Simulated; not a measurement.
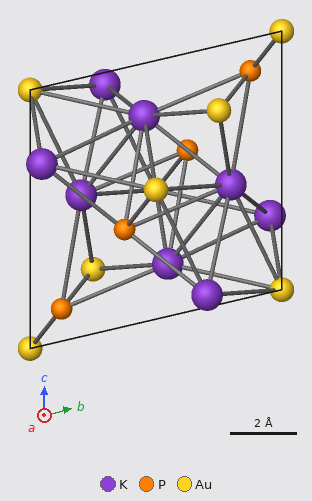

Starting frame of a dynamics run of a 16-atom cell of K₂PAu (set up in Cmcm). The picture is a ball-and-stick view of the reduced simulation cell, seen along the a axis. Bonds to atoms that aren't drawn are left out. Lengths and directions refer to the drawn axes.

Theory: DFT PBEsol, scalar-relativistic, plane waves, PAW.

Input
```yaml
crystal:
  lattice:
    - [0.0, 7.4439749372, 0.0]
    - [4.9259082292, 3.7219874686, -6.2088488726]
    - [-4.9259082292, 3.7219874686, -6.2088488726]
  atoms:
    - { symbol: K, position: [0.47986, 0.20285, 0.54715] }
    - { symbol: K, position: [0.97986, 0.70285, 0.04715] }
    - { symbol: K, position: [0.02014, 0.29715, 0.95285] }
    - { symbol: K, position: [0.52014, 0.79715, 0.45285] }
    - { symbol: K, position: [0.02014, 0.95285, 0.29715] }
    - { symbol: K, position: [0.52014, 0.45285, 0.79715] }
    - { symbol: K, position: [0.47986, 0.54715, 0.20285] }
    - { symbol: K, position: [0.97986, 0.04715, 0.70285] }
    - { symbol: P, position: [0.37711, 0.875, 0.875] }
    - { symbol: P, position: [0.87711, 0.375, 0.375] }
    - { symbol: P, position: [0.12289, 0.625, 0.625] }
    - { symbol: P, position: [0.62289, 0.125, 0.125] }
    - { symbol: Au, position: [0.5, 0.0, 0.0] }
    - { symbol: Au, position: [0.0, 0.5, 0.5] }
    - { symbol: Au, position: [0.75, 0.75, 0.75] }
    - { symbol: Au, position: [0.25, 0.25, 0.25] }
basis:
  ecutwfc: 420
kpoints:
  mp_grid: { grid: [2, 2, 2], shift: [0.5, 0.5, 0.5] }
hamiltonian:
  xc: pbesol
scf:
  occupations: { method: fermi_dirac, width: 0.0689 }
  lower_state_search: "off"
  convergence: { dr2_threshold: 1.0e-07 }
output:
  forces: true
  stress: true
md:
  timestep: 6.0
  n_steps: 38
  ensemble: nvt_langevin
  temperature: 800.0
  initial_velocities: maxwell_boltzmann
  seed: 69220
  friction: 0.05
```

Command:
```bash
dft run input.yaml --threads 4 --pin off --max-ram 5120MiB --backend cpu --events-out ev --progress --plain --runs-dir out
```

Question: What does the trajectory do?

Answer: Over the second half the temperature averages 832 K (spread ±126 K). The potential energy in the second half lies on average 62.2 meV per atom above the first frame. The mean pressure there is −0.2 GPa. In the second half of the run the atoms are, in the root-mean-square, this far from where they began (common drift taken out): K 0.31 Å, P 0.19 Å, Au 0.15 Å. That is small against the typical shortest distance between atoms in the first frame, about 2.9 Å: the atoms vibrate about their sites and the arrangement holds. The time step of 6 fs is long for the fastest vibrations here (lightest element phosphorus).

Along the run (each row but the first and the last is the mean over the interval that it begins):

```csv
time (fs),potential energy (meV/atom),T (K),p (GPa)
0.0,0.0,750,-0.9
18.0,21.9,618,-0.3
36.0,38.6,584,0.4
54.0,35.5,696,0.0
72.0,44.1,691,-0.6
90.0,49.8,552,-0.8
108.0,45.7,780,-0.6
126.0,51.5,951,-0.4
144.0,70.6,935,0.3
162.0,81.5,761,0.0
180.0,72.0,725,-0.7
198.0,54.7,883,-0.2
216.0,54.4,724,0.1
```

The paths of the atoms:

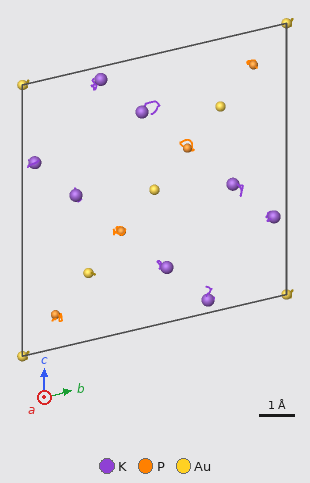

The run took 100 s on 4 threads of Intel(R) Xeon(R) 6975P-C (Granite Rapids), with other jobs on the host, peak memory 1.3 GiB.
